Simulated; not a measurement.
## Single-point calculation of MnS (part 1 of 3)

System: MnS (2 atoms in the cell).
Method: DFT, PBE, plane waves, PAW, spin-orbit coupling.

The structure derives from an entry of the Crystallography Open Database. The run did not end well. Figures and captions count atoms from 1; the log counts them from 0 in places.

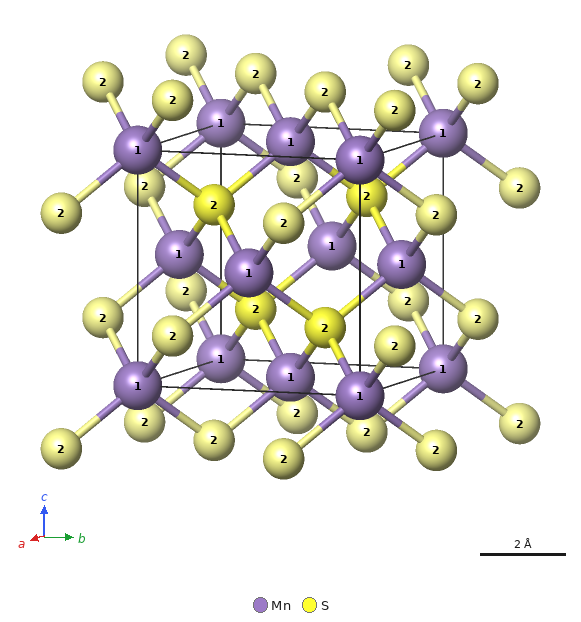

Figure 1. The input geometry (ball-and-stick view of the cell 4 times as large as that of the calculation, set on its symmetry axes, seen slightly off an axis; neighbours outside the cell are drawn fainter; atoms are numbered from 1 in the order of the input). An atom can appear more than once, as a periodic image.

**What the run reported**

```tsv
quantity	value
outcome	not converged
space group (tolerance 0.01 Å)	F-43m (216)
hardware	4 threads of Arm Neoverse V2, 24 GiB of memory available, shared host
wall time	34 s (CPU time 2.2 min)
peak memory	0.7 GiB
```

**Diagnosis**

A setting was made wrong on purpose: mixing far too weak (`scf.mixing`). So small a step barely moves the density in each iteration. The run did not converge: “did not converge after 60 iterations: dr2 = 3.64e0 (threshold 1.00e-7), under the density mixer `anderson`; raise `scf.max_iter`, which need not help a stalled SCF, or adjust the mixing (`scf.mixing`) or, under a smearing, its width (`scf.occupations.width`, in either direction: another width is another result) …” Its last values aren't those of a finished run. The program warns: the hold on the spins was released; the SCF threshold is looser than advised for the printed stress.

**The input**
```yaml
crystal:
  lattice:
    - [0.0, 2.8223364285, 2.8223364285]
    - [2.8223364285, 0.0, 2.8223364285]
    - [2.8223364285, 2.8223364285, 0.0]
  atoms:
    - { symbol: Mn, position: [0.0, 0.0, 0.0], spin: 5.0, spin_axis: [0.0, 0.0, 1.0] }
    - { symbol: S, position: [0.75, 0.75, 0.75] }
basis:
  ecutwfc: 420
  ecutrho_ratio: 4
kpoints:
  mp_grid: { grid: [10, 10, 10] }
hamiltonian:
  xc: pbe
scf:
  occupations: { method: gaussian, width: 0.05 }
  mixing: { algorithm: anderson, beta: 0.001, ndim: 1 }
  max_iter: 60
output:
  forces: true
  stress: true
magnetization:
  noncollinear: true
  spin_orbit: true
```

Run as:
```bash
dft run input.yaml --threads 4 --pin off --max-ram 7168MiB --backend cpu --events-out ev --progress --plain --runs-dir out
```

**The program's output**
```
Warning: output.stress: scf.convergence.dr2_threshold = 1e-7 eV (the SCF's general default) is looser than the 2e-10 eV advised for a printed stress (1e-10 eV for each atom of the cell: 2). What an SCF threshold leaves in a stress goes as its square root, and in the free energy as the threshold itself, and one threshold admits the most on a small cell: of the crystals measured, under no hybrid functional and no lock of the moments, on runs that ended without the residual-converged pass, on stresses that held no estimate of that error, the worst erred by over 100 MPa in a component at 1e-7 eV an atom and by under 5 at 1e-10. Set scf.convergence.dr2_threshold to 2e-10 eV or tighter. The threshold is an SCF's pass mark: one that does not reach it within its budget of iterations ends unconverged, or closes short of it on a stop that the run arms, and scf.convergence.dr2_threshold's page says what that costs each kind of run
Engine: dft, aarch64-unknown-linux-gnu
Pseudopotentials: kind: paw_fr
Pseudopotential: Mn, paw_fr, valence charge 15, recommended cutoff 420 eV (normal), Mn.paw#standard-fr
Pseudopotential: S, paw_fr, valence charge 6, recommended cutoff 420 eV (normal), S.paw#standard-fr
Functional definition: PBE
  parameter kappa = 0.804
  parameter beta = 0.06672455060314922
  exchange = pbe_x(kappa = kappa, mu = beta*pi^2/3)
  correlation = pbe_c(beta = beta)
Crystal: 2 atoms, lattice volume = 44.963 Å³
Basis set: ecut = 420 eV, 893 PW (Γ), exchange–correlation on 54×54×54 points (8 copies of the dense FFT grid, shifted against one another)
Bands: 30, of which v1, the nominal top of the filled ones, is band 21 counted from 1 (20 counted from 0)
Symmetry: 4 space group operations + 4 with time reversal
Magnetic group: BNS 119.319 (UNI 979), of the structure as read, at distance tolerance 3.6e-5 Å
k-points: 158 of 1000 (time reversal used)
Projection manifold: j_resolved (fully-relativistic pseudo-atomic orbitals)
Non-local potential: Mn, projectors of the file, l = 0: 3, l = 1: 4, l = 2: 6, l = 3: 2
Non-local potential: S, projectors of the file, l = 0: 2, l = 1: 4, l = 2: 4
PAW form: soft (Blöchl's): semilocal exchange-correlation on the pseudo side does not see the compensation charge
PAW one-centre angular grid: Mn, 590 points (default); XC on 64 Gauss nodes
PAW one-centre angular grid: S, 110 points (default); XC on 64 Gauss nodes
Initial density: superposition of atomic densities (chi_scale 0.1, normalization cell, long waves kept (reshape's long-wave potential 0.00 eV rms))
Starting moments: Σ|m| = 5 μB on 1 of 2 sites
Initial wavefunctions: pseudopotential atomic-orbital guess
Functional: x = pbe(κ = 0.804, μ = 0.2195149727645171), c = pbe(β = 0.06672455060314922)
```
